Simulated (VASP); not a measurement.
## Electronic structure of RbH (slab) in real space

```cif
data_structure
_symmetry_space_group_name_H-M 'P 1'
_symmetry_Int_Tables_number 1
_cell_length_a 4.2688
_cell_length_b 4.2688
_cell_length_c 22.0370
_cell_angle_alpha 90.000
_cell_angle_beta 90.000
_cell_angle_gamma 90.000
_cell_volume 401.57
loop_
_atom_site_label
_atom_site_type_symbol
_atom_site_fract_x
_atom_site_fract_y
_atom_site_fract_z
_atom_site_occupancy
Rb1 Rb 0.00000 0.00000 0.36303 1
Rb2 Rb 0.50000 0.50000 0.50000 1
Rb3 Rb 0.00000 0.00000 0.63697 1
H1 H 0.50000 0.50000 0.36303 1
H2 H 0.00000 0.00000 0.50000 1
H3 H 0.50000 0.50000 0.63697 1
```

Theory: VASP, Kohn-Sham DFT of a periodic cell, LDA, VASP PAW LDA potentials, recommended.

The density is the valence pseudo-density of a PAW calculation; it isn't the true density close to the nuclei.

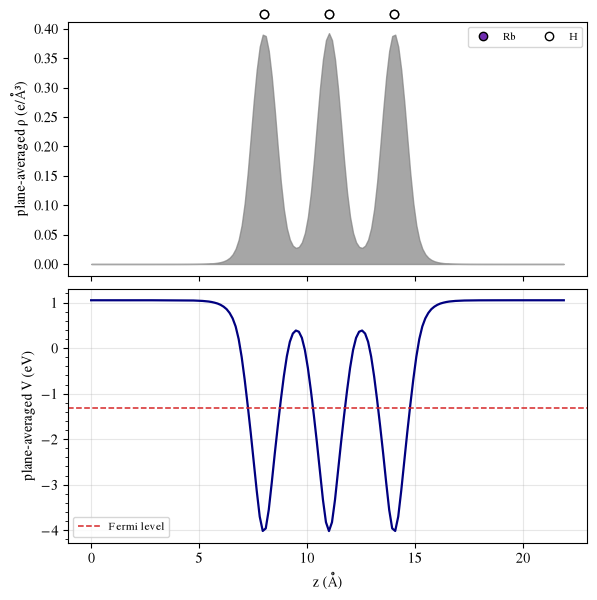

Figure 1. Plane average of the electrostatic potential energy of an electron and of the valence electron density across the slab. Circles mark the heights of the atoms.

How far above the Fermi level of the calculation is the vacuum level?

2.4 eV. The slab has a gap, so where the Fermi level lies in it, or at its edge, is a convention, and this isn't a work function in the metallic sense.

What are the slab's thickness and the vacuum gap?

The outermost nuclei are 6.0 Å apart, in 3 atomic planes; the rest of the cell's height, 16.0 Å, is vacuum.

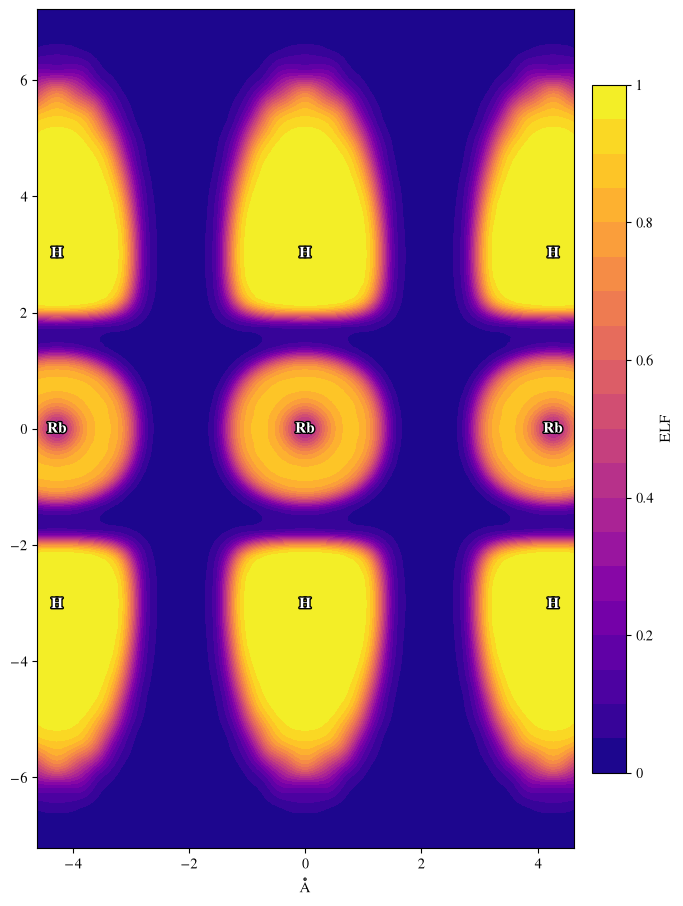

Figure 2. Electron localisation function on the (010) plane of the calculation cell, a cut from vacuum to vacuum.

Describe what can be read from this map.

- The section cuts through Rb and H sites.
- Rb–H (3.02 Å): the ELF climbs to about 1 towards the hydrogen.
- The features right at Rb lie inside the PAW spheres, where the map follows smoothed inner orbitals and isn't to be read closely.

The LDA single point behind this (6 atoms in its input) needed 31 s of wall time on one MPI rank of Intel Xeon Platinum 8488C (Sapphire Rapids). Launch command: `mpirun -np 1 vasp_std > vasp.out`. The host was shared, so the time is rough.
